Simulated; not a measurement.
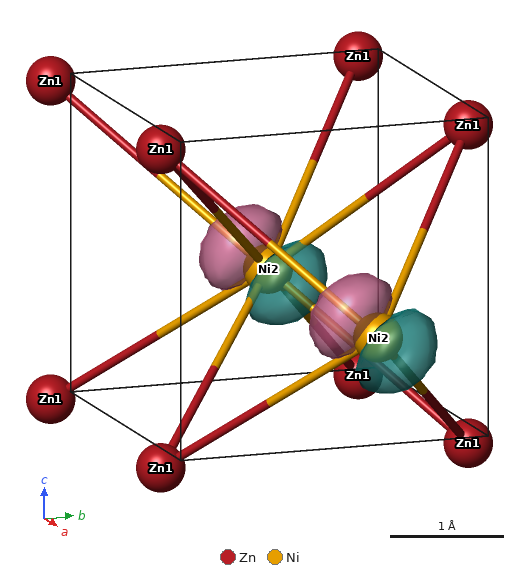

ZnNi: one atom of the 2-atom cell (and its periodic copies) was moved a little. Density after less density before, teal at +3 and pink at −3 e/Å³, seen slightly off an axis; cell a = 2.91 Å, b = 2.91 Å, c = 2.91 Å, α = 90.00°, β = 90.00°, γ = 90.00°. The lobes lie largely inside the PAW sphere, where the density is a smoothed one.

Space group Pm-3m; spin-polarised.

Computed with DFT PBE, scalar-relativistic, plane waves, PAW.

Q: Which atom moved, and which way?

A: Ni2 moved towards the teal lobe, down and to the right in the picture. In the run the shift was 0.10 Å along [1 1 −1] in the axes of the cell drawn.

Q: How much does the computed force on the atom change?

A: The force on it changes by 0.59 eV/Å along the move, against it: a stiffness of about 5.9 eV/Å² for this sublattice shift.

Run times: of two timed runs behind this (inputs of 2 atoms), the shorter needed 19 s of wall time and the longer 2.1 min, on 2 threads of Arm Neoverse N1. The hosts were shared with other jobs. The program was a development build.
